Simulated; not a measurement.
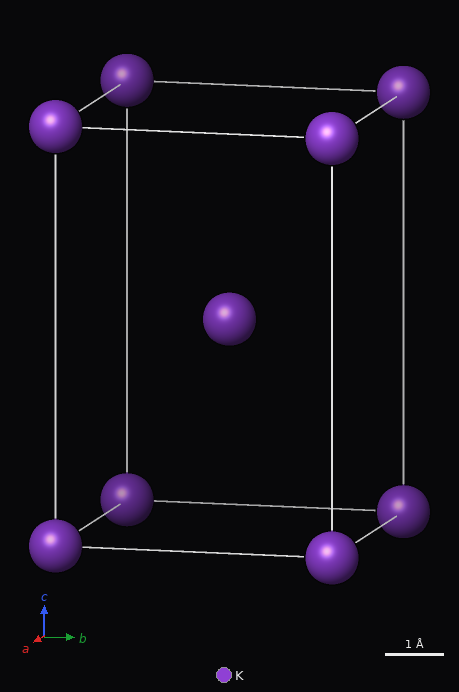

Reference structure: a symmetric starting cell of K (made from another compound by putting K in place of Cs). A ball-and-stick model of the conventional cell (2 times the calculation's cell), seen slightly off an axis. Lengths and directions refer to the drawn axes.

Computed with DFT PBE, scalar-relativistic, plane waves, PAW. Set-up: plane-wave cutoff 420 eV; k-point mesh 12 × 12 × 12; occupations gaussian; smearing width 0.1 eV; no spin polarisation.

The variant: The cell is strained by +4.6 % along c and −1.4 % across it (volume +1.7 %), the atoms keeping their fractional coordinates. No relaxation follows. The starting cell wasn't computed here and needn't be at equilibrium, so the pressure needn't be due to the change alone.

The input:
```yaml
crystal:
  lattice:
    - [-2.4384663707, 2.4384663707, 3.8540331543]
    - [2.4384663707, -2.4384663707, 3.8540331543]
    - [2.4384663707, 2.4384663707, -3.8540331543]
  atoms:
    - { symbol: K, position: [0.0, 0.0, 0.0] }
basis:
  ecutwfc: 420
kpoints:
  mp_grid: { grid: [12, 12, 12] }
hamiltonian:
  xc: pbe
scf:
  occupations: { method: gaussian, width: 0.1 }
output:
  forces: true
  stress: true
  eigenvalues: true
```

Launched with:
```bash
dft run input.yaml --threads 1 --pin off --max-ram 1331MiB --backend cpu --events-out ev --progress --plain --runs-dir out
```

What does the calculation give for the changed structure?

The pressure is −0.5 GPa (not all of it need come from the change, since the unchanged cell can be under pressure at this level too). All forces vanish by symmetry. The space group stays I4/mmm (No. 139).

Drawn alike, the variant:

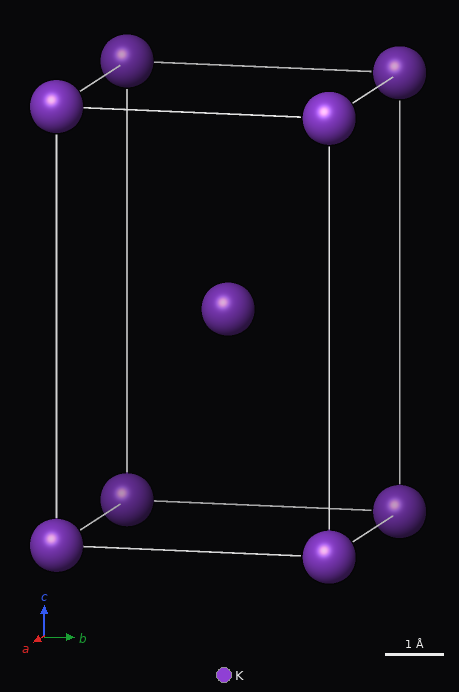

Run time: the PBE single point behind this took 5.3 s of wall time on one thread (processor not recorded). The program was a development build.
